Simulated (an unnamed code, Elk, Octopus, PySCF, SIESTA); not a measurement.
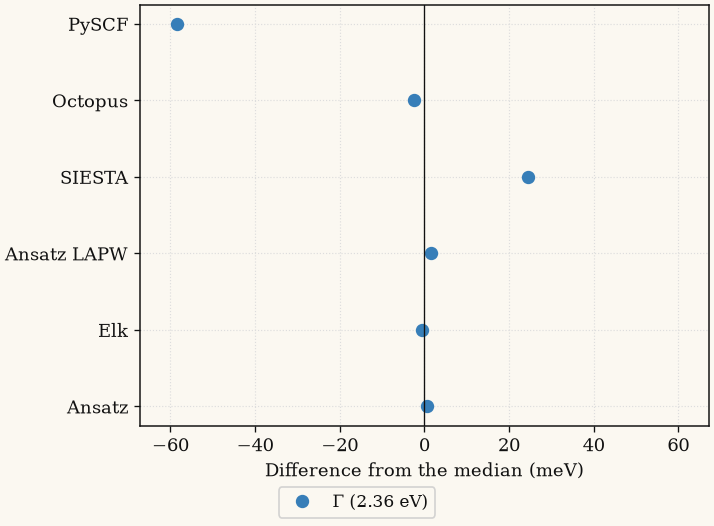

Lowest conduction level at Γ, counted from the valence-band top at Γ, for antifluorite-type Na₂S, space group Fm-3m, 3 atoms in the primitive cell; cubic a = 6.547 Å. Six runs by five programs used PBEsol (no spin polarisation, no spin-orbit coupling) on the same cell and 7×7×7 k mesh. The plot shows each result less the median of the plane-wave, real-space and all-electron runs, which the legend gives.

What spread should one expect between these programs?

The plane-wave, real-space and all-electron programs (unnamed code, Elk, Octopus and unnamed-code LAPW) agree within 4 meV at this point. PySCF departs by −58 meV (at Γ) and SIESTA departs by +24 meV (at Γ).

```
    program             kind  valence electrons  Γ (eV)
    unnamed      plane waves                 24   2.361
        Elk     all-electron                  –   2.360
unnamed-code LAPW     all-electron                  –   2.362
     SIESTA      local basis                 24   2.385
    Octopus  real-space grid                 24   2.358
      PySCF      local basis                 24   2.302
```

Settings. Unnamed-code PAW, 420 eV cutoff, Gaussian smearing of 0.1 eV (unnamed code). all-electron APW+lo, Fermi-Dirac smearing of 0.05 eV (Elk 11.2.3 (patched build)). all-electron LAPW, Fermi-Dirac smearing of 0.05 eV (unnamed code). PseudoDojo 0.4 standard (PBEsol files), Fermi-Dirac smearing of 0.05 eV (SIESTA). pseudodojo_pbesol (PseudoDojo 0.4, PBEsol), Fermi-Dirac smearing of 0.05 eV (Octopus 16.4). DZVP-MOLOPT-SR/GTH-PBE (potentials made for PBE), 7×7×7 k mesh in the self-consistent step, Fermi-Dirac smearing of 0.05 eV (PySCF 2.14.0).

LDA, GGA and most meta-GGA functionals understate gaps. PySCF and SIESTA: the basis of atomic orbitals isn't converged, which shifts gaps and empty levels. The unnamed code: the PAW data sets were made with another functional. PySCF: the potentials were made for another functional.

Wall-clock times with 3 atoms in the input: PBEsol single point in the unnamed code (2 runs), 0.6 to 1.6 s each on 2 threads. Each time covers all that its run computed. The hosts were shared, and the unnamed code was a development build.
